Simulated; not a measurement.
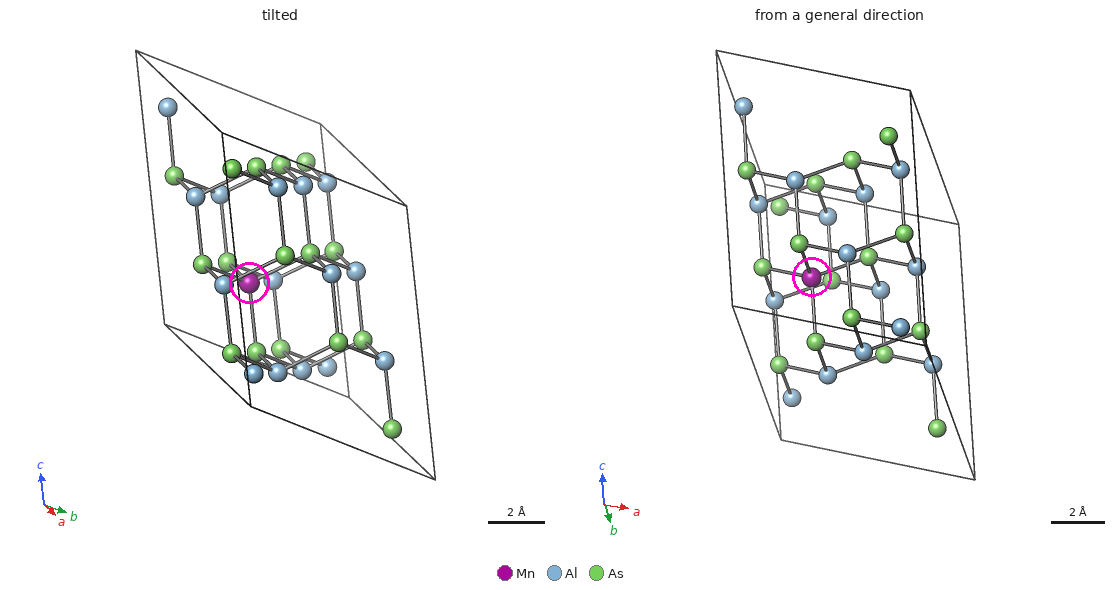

The crystal in a ball-and-stick representation, seen slightly off an axis and from a general direction. The supercell is drawn as a box. The host is AlAs, in a cell of 32 sites, and the cell carries a charge of -1. A ring marks the defect's site.

> What defect is present?

Manganese on an aluminium site (a substitutional impurity). It is bonded to four As in a tetrahedral arrangement at about 2.5 Å.

The numbers come from DFT PBE, scalar-relativistic, plane waves, PAW, using cutoff 420 eV, k-point mesh 2×2×2, Gaussian smearing of 0.01 eV, collinear spins.

> Is there a net moment in the defective cell?

Yes, a net moment of 5.0 μB per cell in this solution.

The atoms were relaxed in the host's cell with DFT PBE, scalar-relativistic, plane waves, PAW.

Timing: the PBE relaxation behind this (32 atoms in its input) took 59 s of wall time on 4 threads of Intel Xeon 6975P-C (Granite Rapids), with a peak memory of 3.1 GiB. The machine was shared, so the time is rough. The program was a development build.
